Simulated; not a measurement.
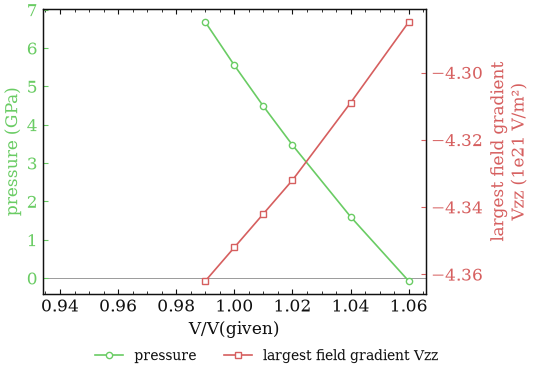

The picture above shows the pressure and largest field gradient Vzz against V/V(given) for SnS₂, space group P-3m1 (No. 164).

Cell as given: a = 3.598 Å, b = 3.598 Å, c = 5.494 Å, α = 90.00°, β = 90.00°, γ = 120.00°; 3 atoms.

How it was computed, with an electronic-structure code: periodic Kohn-Sham DFT of a crystal at fixed atoms, scaled to the stated factor times the given cell; pressure positive in compression. Level: PBEsol.

```tsv
setting	value
method	all-electron PAW
relativity	scalar
k mesh	10×10×6
occupations	Fermi–Dirac
smearing width	0.01 eV
nucleus	Gaussian
```

V(given) is 20.53 Å³/atom.

The points at V/V(given) 0.94, 0.96 and 0.98 are left out of the plot. What values does the calculation give there?

```
V/V(given)  pressure (GPa)  largest field gradient Vzz (1e21 V/m²)
      0.94            13.3                                  -4.399
      0.96            10.5                                  -4.386
      0.98             7.9                                  -4.371
```

Limits of the calculation: field gradient without spin-orbit coupling on heavy atoms; shape and atomic fractions are frozen while scaling, which makes layered, chain and framework solids too stiff.

Time and hardware: 9 timed runs behind this (inputs of 3 atoms) took 12 to 20 s of wall time each (median 13 s), on one thread of Arm Neoverse V2. Launch command: `dft run input.yaml --threads 1 --pin off --max-ram 6144MiB --backend cpu --events-out ev --progress --plain --runs-dir out`. The hosts were shared, and the program was a development build.
